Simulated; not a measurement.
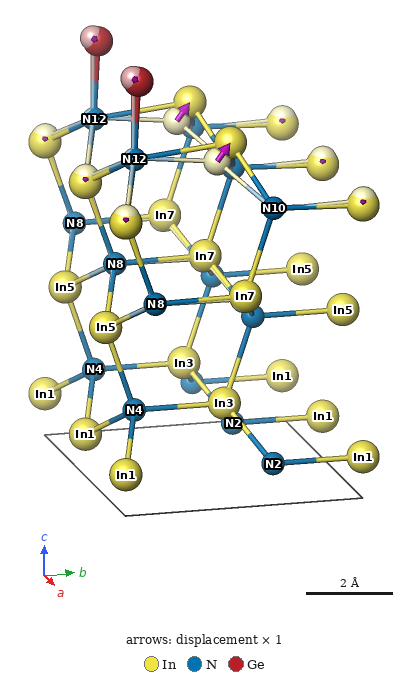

This is a constrained relaxation of a slab of composition In$_{6}$GeN$_{6}$ (cut from the P6_3mc phase). The starting structure is drawn faded, the final one solid; purple arrows show the displacements, at their true length.

Style: ball-and-stick. Shown: the 2 × 1 repeat of the cell, outlined in the plane, without the vacuum, slightly off an axis.

Case: Ge put at a top N site. The slab is the (1 0 0) face of InN with Ge on it. 6 atoms are held fixed.

All numbers below come from DFT r2SCAN, scalar-relativistic, plane waves, PAW. Settings: plane-wave cutoff 500 eV; k-point mesh 8 × 5 × 1; occupations gaussian; smearing width 0.05 eV; collinear spin; dipole correction; atoms relaxed in a fixed cell; force threshold 0.03 eV/Å; at most 70 steps.

What did the optimiser do to the structure, and how much energy did it gain?

Answer. The largest move is that of an In atom, 0.53 Å at 36° to the normal (+c side). By element the largest moves are In 0.53 Å, Ge 0.15 Å, N 0.04 Å. The cell doesn't change. Among the contacts that change: In–N 2.042 → 2.328 Å, In–N 2.240 → 2.143 Å, In–N 2.117 → 2.179 Å, Ge–N 1.920 → 1.872 Å. Among the angles between lasting bonds that change: N–In–N 117.0° → 101.7°, In–N–Ge 96.6° → 81.3°, In–N–In 101.5° → 114.7°. After 5 accepted moves (6 points after the start) the energy has fallen by 0.604 eV per cell of the calculation. The largest force component left free by the constraints goes from 2.1 to 0.021 eV/Å. The line search rejected the trial step at point 4 of the run, counted from 0.

Limits of the set-up: the periodic images lie only 3.5 Å apart, so the values are limited by the cell's size.

Cost: the r2SCAN relaxation behind this (13 atoms in its input) needed 17 min of wall time on 4 threads of Arm Neoverse V1, with a peak memory of 3.1 GiB. Command: `dft run input.yaml --threads 4 --pin off --max-ram 10240MiB --backend cpu --events-out ev --progress --plain --runs-dir out`. The host was shared with other jobs. The program was a development build.
